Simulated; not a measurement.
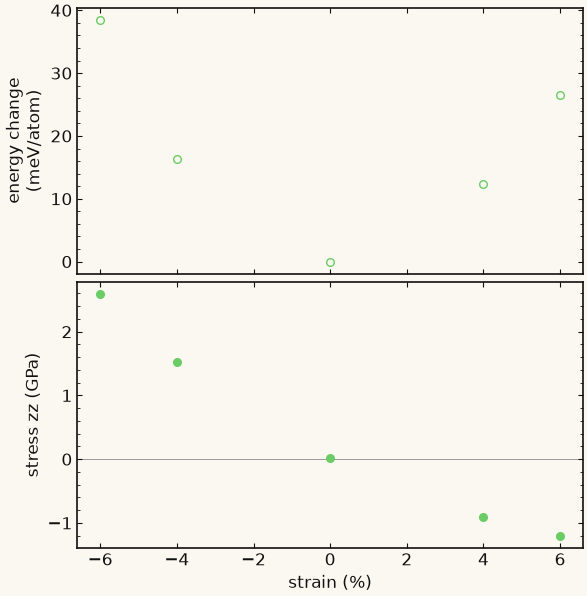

Plotted: energy change and stress zz against strain for CsH, space group Fm-3m (No. 225).

The given structure:
```yaml
crystal:
  lattice:
    - [3.18800, 3.18800, 0.00000]
    - [-3.18800, 3.18800, 0.00000]
    - [0.00000, 0.00000, 6.37600]
  atoms:
    - { symbol: Cs, position: [0.00000, 0.00000, 0.00000] }
    - { symbol: Cs, position: [0.50000, 0.50000, 0.50000] }
    - { symbol: H, position: [0.50000, 0.50000, 0.00000] }
    - { symbol: H, position: [0.00000, 0.00000, 0.50000] }
```

Computed with an electronic-structure code: energy, stress and cell of a relaxed crystal along a series of strains, atoms and what the cell freedom names relaxed within the symmetry; stress is positive in compression; plane waves with PAW datasets, Γ-centred k mesh; energies extrapolated to zero smearing. Level: r2SCAN, no spin polarisation.

- wave cutoff: 500 eV
- k mesh: 6×6×4
- occupations: Gaussian
- smearing width: 0.02 eV
- strain kind: isotropic
- cell freedom: cell held, all vectors scaled

The points at strain −2 % and 2 % are left out of the plot. What values does the calculation give there?

| strain (%) | energy change (meV/atom) | stress zz (GPa) |
| --- | --- | --- |
| −2 | 3.94 | 0.68 |
| 2 | 3.16 | −0.50 |

Time and hardware: 7 timed runs behind this (r2SCAN single point; inputs of 4 atoms) took 7.3 to 14 s of wall time each (median 10 s), on one thread of Arm Neoverse V1. Launch command: `dft run input.yaml --threads 1 --pin off --max-ram 2560MiB --backend cpu --events-out ev --progress --plain --runs-dir out`. The hosts were shared, so the times are rough. The program was a development build.
